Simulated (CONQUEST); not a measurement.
# A series of single points on HfS$_{2}$

System: HfS$_{2}$ (P-3m1, 6 atoms in the cell).
Method: Kohn-Sham DFT of a periodic cell, LDA, PseudoDojo NC LDA, no spin polarisation (CONQUEST 1.3).

The 7 runs differ only in the geometry, by an even scaling of the cell at fixed fractional positions. The structure derives from a Materials Project entry.

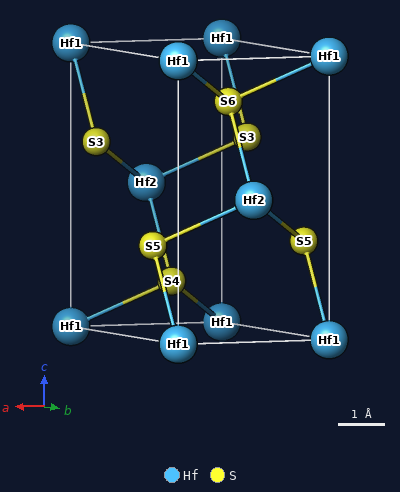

Figure 1. The structure of run 4 (ball-and-stick view of the cell of the calculation, seen at an oblique angle; atoms are numbered from 1 in the order of the input).

### Input of run 4
```
IO.Title HfS2
IO.Coordinates coords.dat
IO.FractionalAtomicCoords T
IO.Iprint 2
IO.Iprint_init 1
General.NumberOfSpecies 2
General.PseudopotentialType hamann
AtomMove.TypeOfRun static
AtomMove.FullStress T
Grid.PointsAlongX 36
Grid.PointsAlongY 60
Grid.PointsAlongZ 60
DM.SolutionMethod diagon
Diag.MPMesh T
Diag.GammaCentred T
Diag.MPMeshX 7
Diag.MPMeshY 5
Diag.MPMeshZ 4
Diag.kT 0.00183747
minE.SCTolerance 1e-6
SC.MaxIters 100
IO.AtomChargeOutput T
%block ChemicalSpeciesLabel
1 178.490 Hf
2 32.070 S
%endblock
```

Command:
```bash
Conquest
```

Lattice vectors (Å) and fractional positions of run 4:
```
   3.639664    0.000000    0.000000
   0.000000    6.055562    0.000000
   0.000000    0.000000    6.304083
Hf  0.000000  0.000000  0.000000
Hf  0.500000  0.000000  0.500000
S   0.000000  0.236048  0.666667
S   0.500000  0.236048  0.166667
S   0.000000  0.763952  0.333333
S   0.500000  0.763952  0.833333
```

Run 5 has the same physical settings and fractional positions; its lattice vectors (Å) are:
```
   3.663769    0.000000    0.000000
   0.000000    6.095667    0.000000
   0.000000    0.000000    6.345833
```

### Results, with one run withheld

```tsv
run	volume per atom (Å³)	free energy per atom, from the lowest run given (meV)	pressure (GPa)	gap on the mesh (eV)
1	21.768	1.63	1.76	0.86
2	22.231	0.00	−0.57	0.89
3	22.694	4.72	−2.69	0.91
4	23.157	15.08	−4.49	0.93
5	23.620	?	?	?
6	24.084	50.39	−7.55	0.97
7	24.547	74.30	−8.91	0.99
```

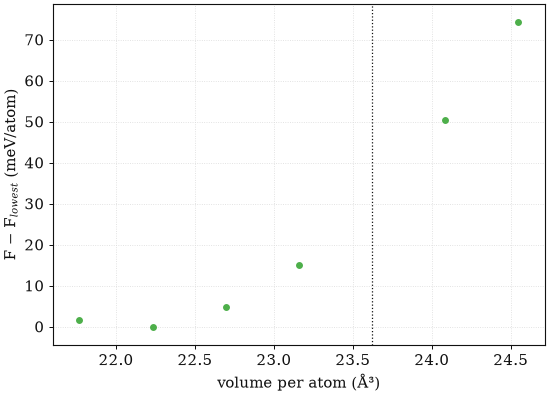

Figure 2. Free energy per atom of the runs given; the dotted line marks run 5.

Fit the runs given and predict run 5.

A cubic polynomial in V^(−2/3) (the Birch–Murnaghan form), fitted to the 6 runs given, misses them by at most 0.01 meV per atom. With x = V^(−2/3) − 0.12348 Å⁻², it reads F = 12.123 − 7106.4 x + 1.017e+06 x² + 1.9374e+06 x³ (meV per atom). At run 5 it gives 30.47 meV per atom, and the run itself gives 30.51. The slope of the fit gives a pressure −dF/dV of −6.13 GPa there, and the run prints −6.09 GPa. The fit has its minimum at 22.111 Å³ per atom, where V d²F/dV² gives 108 GPa. Cell shape and fractional positions are held, so this is the stiffness under even scaling; the relaxed bulk modulus wasn't computed and can be far lower in a crystal of layers, chains or molecules like this one. The gap on the mesh goes, without turning, from 0.86 eV in run 1 to 0.99 eV in run 7; run 5 has 0.95 eV. These are gaps of this functional on this mesh, which can miss the band edges; they aren't the measured gap.

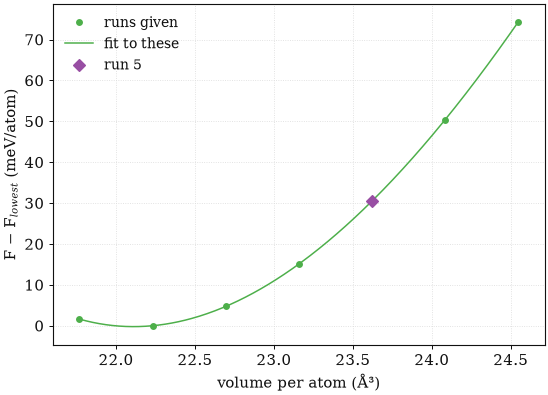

Figure 3. The fit and the withheld run.

### Some lines of the output (run 5)
```
[...]
          DFT Total Energy                 :      -157.401347704104978 Ha
          Free Energy (E-TS)               :      -157.417276824645739 Ha
          DFT Total Energy                 :      -157.415139197201711 Ha
          Free Energy (E-TS)               :      -157.416725190902895 Ha
          DFT Total Energy                 :      -157.416707981409132 Ha
          Free Energy (E-TS)               :      -157.416719258874679 Ha
          DFT Total Energy                 :      -157.416707352061962 Ha
          Free Energy (E-TS)               :      -157.416716086765632 Ha
          DFT Total Energy                 :      -157.416715922520837 Ha
          Free Energy (E-TS)               :      -157.416716075848967 Ha
          DFT Total Energy                 :      -157.416715962206155 Ha
      | Free Energy as E-TS      =      -157.416716075848967 Ha
      |* DFT total energy        =      -157.416715962206155 Ha
    force: Average pressure:     -6.09408160 GPa
```

Notes: Spin–orbit coupling is left out, which matters for Hf. With a small basis of atomic orbitals these values can differ much from converged plane-wave results.

Time and hardware: 7 timed runs behind this (LDA equation of state) took 51 to 55 s of wall time each (median 53 s), on one thread of AMD EPYC 9R14 (Zen 4). The hosts were shared, so the times are rough.
